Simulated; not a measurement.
## From Y$_{3}$Ni$_{2}$ to Al$_{3}$Ni$_{2}$

System: Y$_{3}$Ni$_{2}$ (P-3m1, 5 atoms in the cell).
Method of the first run: DFT PBEsol, scalar-relativistic, plane waves, PAW, spin-polarised.
System of the second run: Al$_{3}$Ni$_{2}$ (P-3m1, 5 atoms in the cell).

On the first run: The structure was made by swapping elements on the sites of another compound; it need not be a known phase. On the second run: The structure derives from a Materials Project entry. Text and figures count atoms from 1; the logs count them from 0 in places.

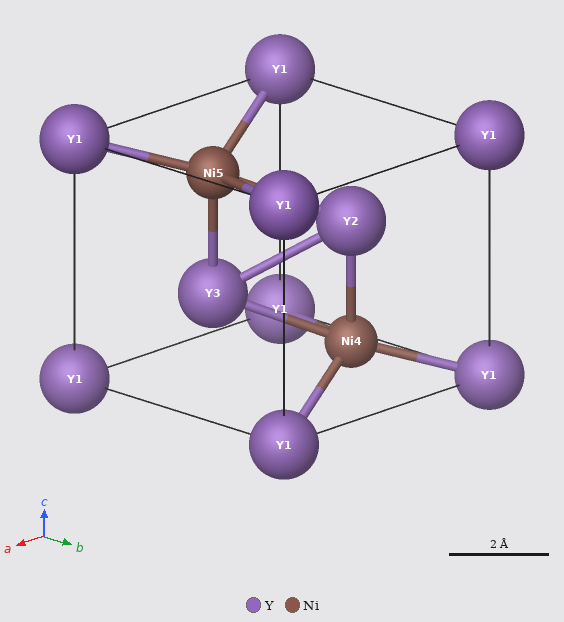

The input geometry (ball-and-stick view of the cell of the calculation, seen at an oblique angle; atoms are numbered from 1 in the order of the input).

**Input, the first run**
```yaml
crystal:
  lattice:
    - [4.8809891576, 0.0, 0.0]
    - [-2.4404945788, 4.2270606061, 0.0]
    - [0.0, 0.0, 5.9250978474]
  atoms:
    - { symbol: "Y", position: [0.0, 0.0, 0.0] }
    - { symbol: "Y", position: [0.3333333333, 0.6666666667, 0.6477829058] }
    - { symbol: "Y", position: [0.6666666667, 0.3333333333, 0.3522170942] }
    - { symbol: Ni, position: [0.3333333333, 0.6666666667, 0.1455709069], spin: 2.0 }
    - { symbol: Ni, position: [0.6666666667, 0.3333333333, 0.8544290931], spin: 2.0 }
basis:
  ecutwfc: 420
kpoints:
  mp_grid: { grid: [6, 6, 4] }
hamiltonian:
  xc: pbesol
scf:
  occupations: { method: gaussian, width: 0.1 }
  lower_state_search: "off"
output:
  forces: true
  stress: true
  eigenvalues: true
  populations: true
magnetization:
  spin_polarized: true
```

Launched with:
```bash
dft run input.yaml --threads 1 --pin off --max-ram 2560MiB --backend cpu --events-out ev --progress --plain --runs-dir out
```

Hardware: 1 thread of Oxide Virtual Turin-like (Zen 5), 32 GiB of memory available, shared host.

**Output, shortened to warnings, some set-up lines, iterations and results (the first run)**
```
WARN: the starting moments were not kept: the SCF closed with an absolute magnetisation of 3.1e-5 μB, where they sum to 4 μB in size (2 sites). That is at most 0.1 of that sum. Measured as dr2_m measures the in/out step, that magnetisation stands 7.0e-11 eV from none, at or under the dr2_threshold of 1.0e-7 eV: it is no larger than a step whose dr2_m would equal this threshold. The system may …
Basis set: ecut = 420 eV, 2389 PW (Γ), exchange–correlation on 72×72×80 points (8 copies of the dense FFT grid, shifted against one another)
Symmetry: 12 space group operations
k-points: 24 of 144
Initial density: superposition of atomic densities (chi_scale 0.1, normalization cell, long waves kept (reshape's long-wave potential 0.01 eV rms))
[...]
SCF iter   1: F=—  HF=-22995.687631 eV  |F-HF|=—  |Δ(HF+E_count)|=         —  Δρ=1.23e-1 (↑5.55e-2 ↓1.23e-1)  dr2=8.35e0  dr2_m=8.77e0  M=0.594 μB ∫|m|=1.254 μB  β_m=0.30  …
SCF iter   2: F=—  HF=-22995.523037 eV  |F-HF|=—  |Δ(HF+E_count)|=   1.65e-1  Δρ=9.97e-2 (↑9.97e-2 ↓3.31e-2)  dr2=4.45e0  dr2_m=4.57e0  M=0.850 μB ∫|m|=2.617 μB  β_m=0.30  …
SCF iter   3: F=—  HF=-22995.185823 eV  |F-HF|=—  |Δ(HF+E_count)|=   3.37e-1  Δρ=9.69e-2 (↑6.69e-2 ↓9.69e-2)  dr2=2.40e0  dr2_m=7.44e0  M=0.578 μB ∫|m|=1.842 μB  β_m=0.30  …
SCF iter   4: F=—  HF=-22994.927980 eV  |F-HF|=—  |Δ(HF+E_count)|=   2.58e-1  Δρ=7.90e-2 (↑7.90e-2 ↓5.28e-2)  dr2=8.45e-1  dr2_m=4.85e0  M=0.819 μB ∫|m|=2.659 μB  β_m=0.30  …
SCF iter   5: F=—  HF=-22995.229487 eV  |F-HF|=—  |Δ(HF+E_count)|=   3.02e-1  Δρ=5.90e-2 (↑5.85e-2 ↓5.90e-2)  dr2=1.03e-2  dr2_m=3.87e0  M=0.564 μB ∫|m|=2.161 μB  β_m=0.30  …
[... 7 lines ...]
SCF iter  13: F=—  HF=-22995.952523 eV  |F-HF|=—  |Δ(HF+E_count)|=   3.28e-5  Δρ=1.21e-4 (↑1.21e-4 ↓3.72e-5)  dr2=2.64e-5  dr2_m=2.44e-6  M=-0.003 μB ∫|m|=0.009 μB  β_m=0.91  …
SCF iter  14: F=—  HF=-22995.952525 eV  |F-HF|=—  |Δ(HF+E_count)|=   2.15e-6  Δρ=2.59e-5 (↑2.59e-5 ↓2.37e-5)  dr2=2.83e-6  dr2_m=1.46e-8  M=-0.001 μB ∫|m|=0.001 μB  β_m=0.69  …
SCF iter  15: F=-22995.952525 eV  HF=-22995.952525 eV  |F-HF|=2.46e-8  |Δ(HF+E_count)|=   1.05e-7  Δρ=2.48e-6 (↑1.80e-6 ↓2.48e-6)  dr2=3.14e-8  dr2_m=1.20e-9  M=-0.000 μB …
SCF iter  16: F=-22995.952525 eV  HF=-22995.952525 eV  |F-HF|=5.49e-10  |Δ(HF+E_count)|=   1.70e-9  Δρ=4.82e-7 (↑4.82e-7 ↓2.81e-7)  dr2=1.50e-9  dr2_m=4.91e-11  M=-0.000 μB …
SCF 1 converged in 16 iterations: F = -22995.952525 eV  dr2 = 1.50e-9
SCF converged after 16 iterations
Magnetization: -0.0000 μB (34.5000 up, 34.5000 down)
Absolute magnetization: 0.0000 μB (∫|ρ↑−ρ↓|, with the PAW one-centre terms)
Spin contamination: 0.0000 ħ² per cell (⟨S²⟩ above its minimum at these occupations)
Per-site moments (μB) at R_I (Å): [(6.986462429199323e-8, 1.2156715612285527), (-1.2895692350352861e-6, 1.216645078183903), (-1.2895692347001457e-6, 1.216645078183903), (-2.0904373701682057e-6, 1.2156715612285527), (-2.0904373699531673e-6, 1.2156715612285527)]
Free energy (F): -22995.952525 eV
Harris-Foulkes:  -22995.952525 eV  (|F-HF|=5.49e-10)
Internal energy: -22995.927618 eV  (E = F + TS)
E sigma→0 (E₀):  -22995.940072 eV
Entropy (-TS):   -0.024907 eV (-4.981 meV/atom)
Fermi energy:    10.529924 eV
--- Per-component energies (eV) ---
  E_band       = -1159.870024
  E_kinetic    = 1476.619319
  E_local      = -12003.794076  (includes V_loc(G=0)·N_el)
  E_nonlocal   = 1431.141893
  E_hartree    = 4982.321895
  E_xc         = -680.519287
  E_vxc        = -808.365346  (∫ρ·V_xc dr)
  E_paw        = -11514.781983  (= ΣΔE_a)
  E_vpaw       = -1220.117208  (= ΣTr[D̂ρ^β])
  E_aug_tail   = 0.000950  (compensation charges beyond the density's cutoff)
  E_ewald      = -6687.757223
  E_core_change = 0.840896  (= ΣΔE_core)
  E_smearing   = -0.024907  (= −TS)
  E_closure    = -0.000000  (closes the sum)
  Σ components = -22995.952525   (vs F -22995.952525, Δ=0.00e0)
--- Forces (eV/Å), atoms counted from 1 ---
  atom   1  Y      0.00000000    -0.00000000     0.00000000
  atom   2  Y      0.00000000    -0.00000000     0.91349964
  atom   3  Y     -0.00000000     0.00000000    -0.91349964
  atom   4  Ni     0.00000000     0.00000000     0.27438236
  atom   5  Ni    -0.00000000    -0.00000000    -0.27438236
  max |Σ_I F_I| component: 4.63e-18 eV/Å
--- Stress (GPa, compression-positive) ---
       -6.988399       0.000000      -0.000000
       -0.000000      -6.988399      -0.000000
       -0.000000       0.000000      -7.404855
  P = ⅓ Tr σ = -7.1272 GPa (-71.272 kbar)
--- Löwdin populations: 5 sites ---
  site symbol       q [e]    m [muB]
     0      Y     10.9900    -0.0000
     1      Y     10.9755    -0.0000
     2      Y     10.9755    -0.0000
     3     Ni     17.7614    -0.0000
     4     Ni     17.7614    -0.0000
  spilling = 0.007770 (of n_electrons = 69.000000)
```

For the second run the input was changed thus:
```diff
-    - [4.8809891576, 0.0, 0.0]
-    - [-2.4404945788, 4.2270606061, 0.0]
-    - [0.0, 0.0, 5.9250978474]
+    - [3.9941957288, 0.0, 0.0]
+    - [-1.9970978644, 3.4590749688, 0.0]
+    - [0.0, 0.0, 4.880862]
-    - { symbol: "Y", position: [0.0, 0.0, 0.0] }
-    - { symbol: "Y", position: [0.3333333333, 0.6666666667, 0.6477829058] }
-    - { symbol: "Y", position: [0.6666666667, 0.3333333333, 0.3522170942] }
-    - { symbol: Ni, position: [0.3333333333, 0.6666666667, 0.1455709069], spin: 2.0 }
-    - { symbol: Ni, position: [0.6666666667, 0.3333333333, 0.8544290931], spin: 2.0 }
+    - { symbol: Al, position: [0.0, 0.0, 0.0] }
+    - { symbol: Al, position: [0.33333333, 0.66666667, 0.648083] }
+    - { symbol: Al, position: [0.66666667, 0.33333333, 0.351917] }
+    - { symbol: Ni, position: [0.33333333, 0.66666667, 0.146572], spin: 2.0 }
+    - { symbol: Ni, position: [0.66666667, 0.33333333, 0.853428], spin: 2.0 }
```

Predict how the results change.

The total energies belong to different systems, so their difference says nothing on which is more stable or more accurate. The pressure goes from −7.13 to 0.05 GPa. The largest force goes from 0.913 to 0.019 eV/Å. The volume per atom goes from 24.45 to 13.49 Å³. The SCF takes 14 iterations against 16. The plane waves at Γ go from 2389 to 1337. On the same kind of shared host the second run took about 0.42 times as long.

**Output, shortened to warnings, some set-up lines, iterations and results (the second run)**
```
WARN: the starting moments were not kept: the SCF closed with an absolute magnetisation of 1.8e-6 μB, where they sum to 4 μB in size (2 sites). That is at most 0.1 of that sum. Measured as dr2_m measures the in/out step, that magnetisation stands 1.0e-12 eV from none, at or under the dr2_threshold of 1.0e-7 eV: it is no larger than a step whose dr2_m would equal this threshold. The system may …
Basis set: ecut = 420 eV, 1337 PW (Γ), exchange–correlation on 54×54×72 points (8 copies of the dense FFT grid, shifted against one another)
Symmetry: 12 space group operations
k-points: 24 of 144
Initial density: superposition of atomic densities (chi_scale 0.1, normalization cell)
[...]
SCF iter   1: F=—  HF=-13187.039929 eV  |F-HF|=—  |Δ(HF+E_count)|=         —  Δρ=1.77e-1 (↑8.71e-2 ↓1.77e-1)  dr2=9.07e0  dr2_m=1.05e1  M=0.346 μB ∫|m|=0.962 μB  β_m=0.30  …
SCF iter   2: F=—  HF=-13186.237954 eV  |F-HF|=—  |Δ(HF+E_count)|=   8.02e-1  Δρ=1.35e-1 (↑1.35e-1 ↓1.07e-1)  dr2=1.78e0  dr2_m=8.81e0  M=0.553 μB ∫|m|=1.300 μB  β_m=0.30  …
SCF iter   3: F=—  HF=-13186.478750 eV  |F-HF|=—  |Δ(HF+E_count)|=   2.41e-1  Δρ=1.09e-1 (↑8.58e-2 ↓1.09e-1)  dr2=2.06e0  dr2_m=5.76e0  M=0.326 μB ∫|m|=0.985 μB  β_m=0.65  …
SCF iter   4: F=—  HF=-13189.064826 eV  |F-HF|=—  |Δ(HF+E_count)|=    2.59e0  Δρ=1.35e-1 (↑1.35e-1 ↓8.67e-2)  dr2=2.04e1  dr2_m=3.75e-1  M=0.191 μB ∫|m|=0.526 μB  β_m=0.23  …
SCF iter   5: F=—  HF=-13186.690668 eV  |F-HF|=—  |Δ(HF+E_count)|=    2.37e0  Δρ=5.75e-2 (↑5.75e-2 ↓4.42e-2)  dr2=4.74e-1  dr2_m=1.54e0  M=0.130 μB ∫|m|=0.625 μB  β_m=0.52  …
[... 5 lines ...]
SCF iter  11: F=—  HF=-13186.705889 eV  |F-HF|=—  |Δ(HF+E_count)|=   4.58e-6  Δρ=3.78e-5 (↑8.99e-6 ↓3.78e-5)  dr2=9.22e-7  dr2_m=1.88e-7  M=0.000 μB ∫|m|=0.000 μB  β_m=0.89  …
SCF iter  12: F=-13186.705889 eV  HF=-13186.705889 eV  |F-HF|=9.69e-9  |Δ(HF+E_count)|=   8.58e-8  Δρ=4.24e-6 (↑4.24e-6 ↓1.55e-6)  dr2=1.09e-8  dr2_m=3.27e-9  M=0.000 μB …
SCF iter  13: F=-13186.705889 eV  HF=-13186.705889 eV  |F-HF|=1.75e-9  |Δ(HF+E_count)|=   1.06e-9  Δρ=1.43e-6 (↑1.43e-6 ↓6.22e-7)  dr2=2.19e-9  dr2_m=1.30e-10  M=0.000 μB …
SCF iter  14: F=-13186.705889 eV  HF=-13186.705889 eV  |F-HF|=5.00e-10  |Δ(HF+E_count)|=  1.04e-10  Δρ=5.16e-7 (↑5.16e-7 ↓3.98e-7)  dr2=4.61e-10  dr2_m=2.43e-12  M=0.000 μB …
SCF 1 converged in 14 iterations: F = -13186.705889 eV  dr2 = 4.61e-10
SCF converged after 14 iterations
Magnetization: 0.0000 μB (22.5000 up, 22.5000 down)
Absolute magnetization: 0.0000 μB (∫|ρ↑−ρ↓|, with the PAW one-centre terms)
Spin contamination: 0.0000 ħ² per cell (⟨S²⟩ above its minimum at these occupations)
Per-site moments (μB) at R_I (Å): [(1.6571298370495012e-7, 0.9959684480688373), (8.143486755834421e-8, 1.0036356072261752), (8.143486793675136e-8, 1.0036356072261752), (-3.8947942206420085e-7, 0.9959684480688373), (-3.8947942204375617e-7, 0.9959684480688373)]
Free energy (F): -13186.705889 eV
Harris-Foulkes:  -13186.705889 eV  (|F-HF|=5.00e-10)
Internal energy: -13186.700903 eV  (E = F + TS)
E sigma→0 (E₀):  -13186.703396 eV
Entropy (-TS):   -0.004987 eV (-0.997 meV/atom)
Fermi energy:    11.434574 eV
--- Per-component energies (eV) ---
  E_band       = -760.596077
  E_kinetic    = 645.533244
  E_local      = -10236.091386  (includes V_loc(G=0)·N_el)
  E_nonlocal   = 1301.941531
  E_hartree    = 4450.228549
  E_xc         = -291.387109
  E_vxc        = -311.687910  (∫ρ·V_xc dr)
  E_paw        = -4555.632388  (= ΣΔE_a)
  E_vpaw       = -1060.746830  (= ΣTr[D̂ρ^β])
  E_aug_tail   = 0.000998  (compensation charges beyond the density's cutoff)
  E_ewald      = -4501.746336
  E_core_change = 0.451995  (= ΣΔE_core)
  E_smearing   = -0.004987  (= −TS)
  E_closure    = 0.000000  (closes the sum)
  Σ components = -13186.705889   (vs F -13186.705889, Δ=0.00e0)
--- Forces (eV/Å), atoms counted from 1 ---
  atom   1  Al    -0.00000000     0.00000000     0.00000000
  atom   2  Al     0.00000000     0.00000000    -0.00761872
  atom   3  Al     0.00000000    -0.00000000     0.00761872
  atom   4  Ni    -0.00000000    -0.00000000    -0.01876169
  atom   5  Ni     0.00000000     0.00000000     0.01876169
  max |Σ_I F_I| component: 3.47e-18 eV/Å
--- Stress (GPa, compression-positive) ---
        1.137001      -0.000000       0.000000
       -0.000000       1.137001       0.000000
        0.000000       0.000000      -2.109648
  P = ⅓ Tr σ = 0.0548 GPa (0.548 kbar)
--- Löwdin populations: 5 sites ---
  site symbol       q [e]    m [muB]
     0     Al      3.2028     0.0000
     1     Al      3.1653     0.0000
     2     Al      3.1653     0.0000
     3     Ni     17.5418    -0.0000
     4     Ni     17.5418    -0.0000
  spilling = 0.008513 (of n_electrons = 45.000000)
```

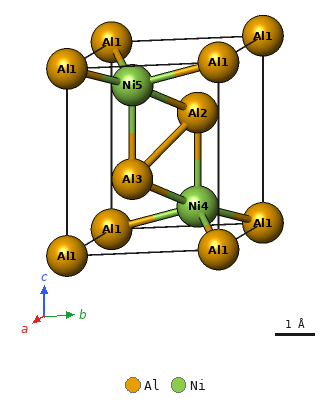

The input structure of the second run (ball-and-stick view of the cell of the calculation, seen slightly off an axis; atoms are numbered from 1 in the order of the input).

**The two runs side by side**

| quantity | the first run | the second run |
| --- | --- | --- |
| outcome | converged | converged |
| free energy per atom (eV) | −4599.1905 | −2637.3412 |
| energy per atom, smearing taken to zero (eV) | −4599.1880 | −2637.3407 |
| gap on the mesh (eV) | 0.00 | 0.00 |
| net moment of the cell (μB) | 0.00 | 0.00 |
| absolute moment of the cell (μB) | 0.00 | 0.00 |
| pressure (GPa) | −7.13 | 0.05 |
| volume per atom (Å³) | 24.45 | 13.49 |
| largest force (eV/Å) | 0.913 | 0.019 |
| SCF iterations | 16 | 14 |
| irreducible k-points | 24 | 24 |
| plane waves at Γ | 2389 | 1337 |
| wall time (shared host) | 24 s | 10 s |

For both runs: Warnings: starting moments were lost or changed. For the first run: The cell is under a tension of 7.1 GPa at this level, so it is not at its volume of zero pressure.
